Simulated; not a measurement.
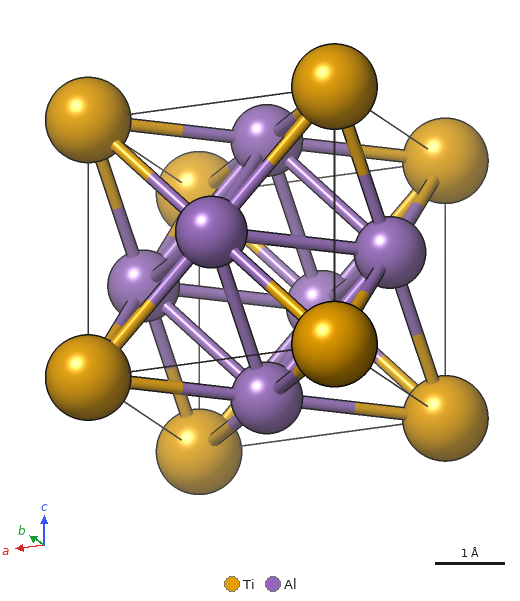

Reference structure: a symmetric starting cell of TiAl3. Style: ball-and-stick. Shown: the cell of the calculation, from a free direction.

The calculation used DFT LDA, scalar-relativistic, plane waves, PAW. Settings: plane-wave cutoff 420 eV; k-point mesh 10 × 10 × 10; occupations gaussian; smearing width 0.1 eV; no spin polarisation.

Change: All lengths are scaled by +3.8 % (volume +11.8 %), the atoms keeping their fractional coordinates. No relaxation follows. The starting cell wasn't computed here and needn't be at equilibrium, so the pressure needn't be due to the change alone.

Input
```yaml
crystal:
  lattice:
    - [4.1060263142, 0.0, 0.0]
    - [0.0, 4.1060263142, 0.0]
    - [0.0, 0.0, 4.1060263142]
  atoms:
    - { symbol: Ti, position: [0.0, 0.0, 0.0] }
    - { symbol: Al, position: [0.5, 0.5, 0.0] }
    - { symbol: Al, position: [0.5, 0.0, 0.5] }
    - { symbol: Al, position: [0.0, 0.5, 0.5] }
basis:
  ecutwfc: 420
kpoints:
  mp_grid: { grid: [10, 10, 10] }
hamiltonian:
  xc: lda
scf:
  occupations: { method: gaussian, width: 0.1 }
output:
  forces: true
  stress: true
  eigenvalues: true
```

Launched with:
```bash
dft run input.yaml --threads 1 --pin off --max-ram 1331MiB --backend cpu --events-out ev --progress --plain --runs-dir out
```

Q: What is the effect?

A: The pressure is −12.7 GPa (not all of it need come from the change, since the unchanged cell can be under pressure at this level too). All forces vanish by symmetry. Among the bonded contacts that change: Al–Ti 2.797 → 2.903 Å, Al–Al 2.797 → 2.903 Å. The space group stays Pm-3m (No. 221).

The changed structure in the same view:

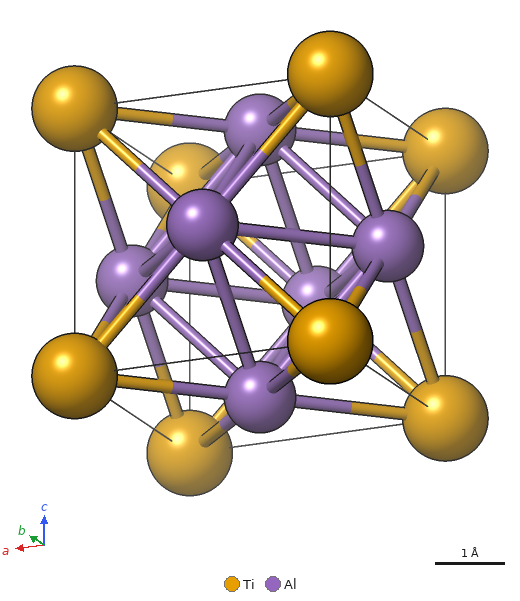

Time and hardware: the LDA single point behind this (4 atoms in its input) took 6.1 s on one thread (processor not recorded). The program was a development build.
